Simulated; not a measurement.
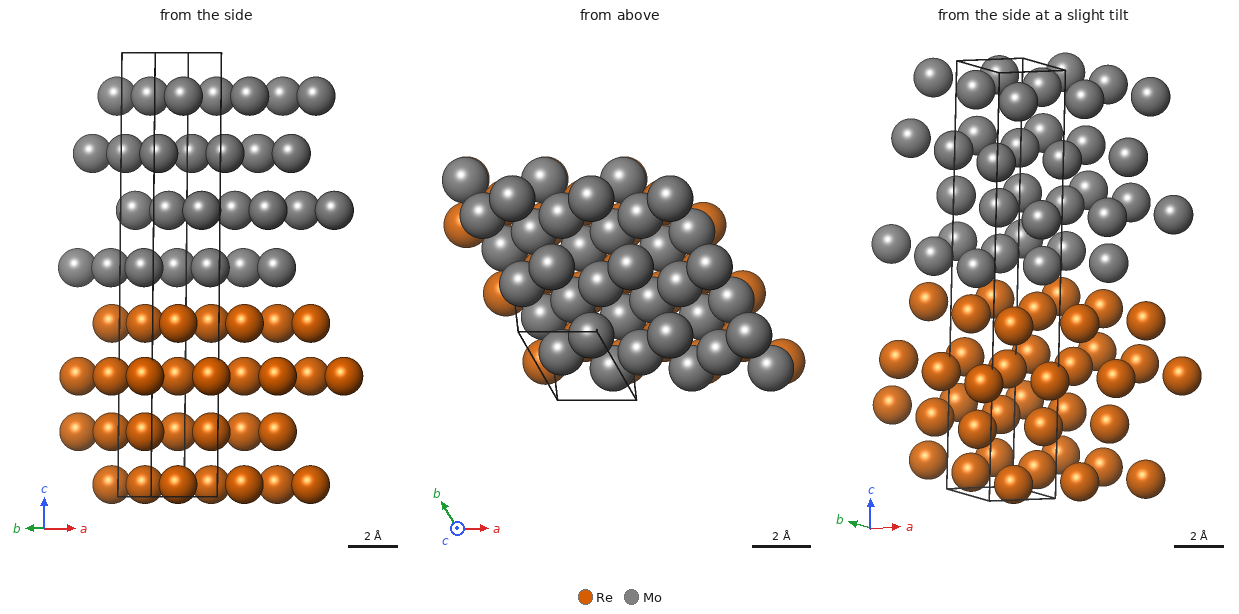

A spheres-only picture of a periodic stack of two materials, seen from the side, from above and from the side at a slight tilt; the box is the simulation cell in a reduced setting, and 3×3 cells are drawn in the plane (a layer on the cell's face shows at both ends).

**Which crystals and which planes make up the interface?**

Re (1 1 1) (Fm-3m, 4 atoms) and Mo (1 1 1) (Fm-3m, 4 atoms).

**Give the in-plane cell and the period of the stack.**

The in-plane vectors are 2.74 and 2.74 Å long, those of Re, to which Mo is strained; the stack repeats after 18.4 Å.

The atoms and the stacking vector were relaxed with DFT PBEsol, scalar-relativistic, plane waves, PAW, the in-plane cell held. The two parents, named as they started, are listed structures, not always the stable forms, and thin layers can change their stacking on relaxation.

Cost: the PBEsol cell relaxation behind this (8 atoms in its input) took 12 min (wall time) on one thread (processor not recorded). The program was a development build.
